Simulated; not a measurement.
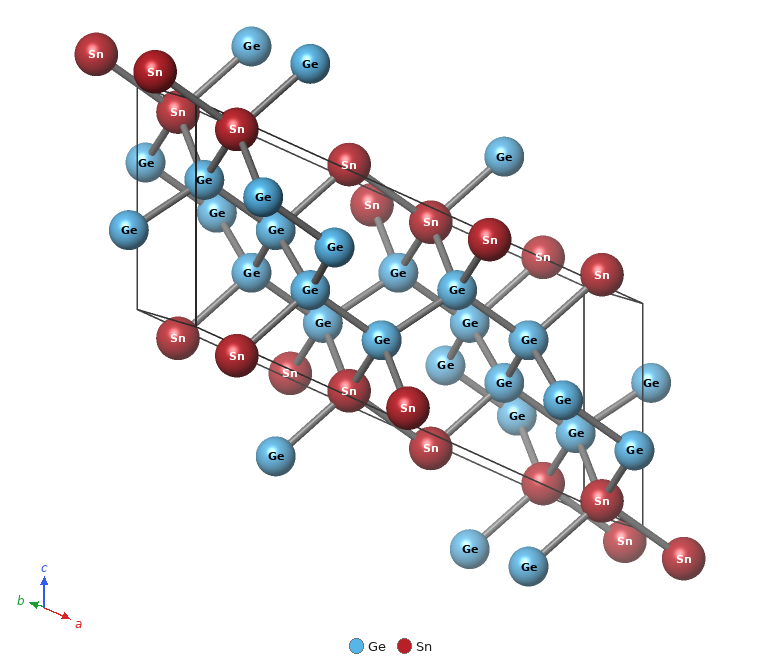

System SnGe₂ (space group C2/m, No. 12); source of the atomic positions: the geometry relaxed with the program, DFT PBE, scalar-relativistic, plane waves, PAW.

Bonds are taken as Ge–Ge below 2.9 Å, Ge–Sn below 3 Å and Sn–Sn below 3.2 Å; no other contact counts. Atoms with one bond or none are removed and atoms with two bonds are replaced by edges, until no such atom is left.

**What kind of net remains, and which atoms are its nodes?**

A uninodal 4-connected, three-periodic net: Ge and Sn are 4-connected nodes.

**Name the underlying net.**

It is the dia net, known from diamond, zinc blende and cristobalite.

**Is the net interpenetrated?**

It is a single net, without interpenetration.

**Give the first ten terms of the coordination sequence (nodes one, two, three … edges away).**

Ge and Sn: 4, 12, 24, 42, 64, 92, 124, 162, 204, 252.

The simplified net, drawn on the atoms' positions. Nodes are coloured by element. Short stubs are edges that leave the cut-out.

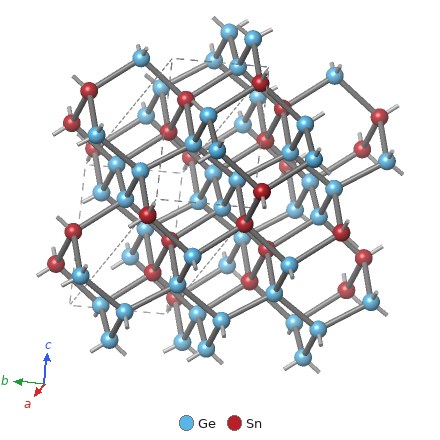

The PBE cell relaxation behind this (6 atoms in its input) took 4.1 min on one thread of Intel Xeon 6975P-C (Granite Rapids), with a peak memory of 1.1 GiB. The command was `dft run input.yaml --threads 1 --pin off --max-ram 2560MiB --backend cpu --events-out ev --progress --plain --runs-dir out`. The host was shared, so the time is rough. The program was a development build.
